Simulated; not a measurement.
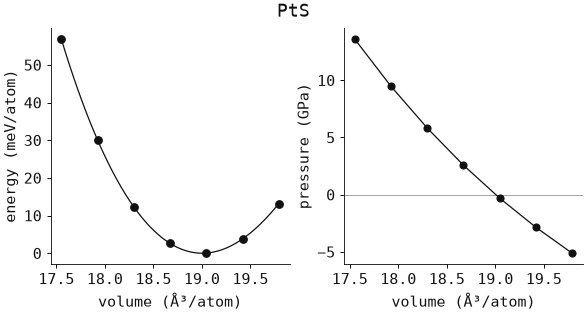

**Figure.** Energy and pressure against volume for PtS, space group P4_2/mmc (No. 131).

A third-order Birch–Murnaghan fit gives V0 = 19.00 Å³/atom, B0 = 140 GPa and B′ = 5.1. The energy is 56.84 meV/atom at volume 17.55 Å³/atom and 13.16 meV/atom at 19.79 Å³/atom; the lowest computed point is at volume 19.05 Å³/atom (0.04 meV/atom). The pressure falls from 13.59 GPa at volume 17.55 Å³/atom to −5.12 GPa at 19.79 Å³/atom, and changes sign near 19.01 Å³/atom.

Calculation: plane-wave DFT, no spin polarisation; energies at scaled volumes of the given cell, shape and fractions fixed, counted from the fit's minimum, third-order Birch-Murnaghan fit. Level: PBE.

- k mesh: 8×8×5
- occupations: Fermi–Dirac
- smearing width: 0.05 eV
- potentials: built-in PAW
- wave cutoff: 420 eV
- density cutoff: 1680 eV

The given structure:
```
Pt S
1.0
     3.49446    0.00000    0.00000
     0.00000    3.49446    0.00000
     0.00000    0.00000    6.11629
Pt S
2 2
Direct
  0.00000 0.50000 0.00000
  0.50000 0.00000 0.50000
  0.00000 0.00000 0.25000
  0.00000 0.00000 0.75000
```

Limits of the calculation: spin-orbit coupling left out, heavy elements; the atomic fractions, and in a volume scan the shape, are frozen while scaling, which makes layered, chain and framework solids too stiff.

The PBE equation of state behind this (4 atoms in its input) took 18 s on 2 threads of Arm Neoverse V1. The host was shared with other jobs. The program was a development build.
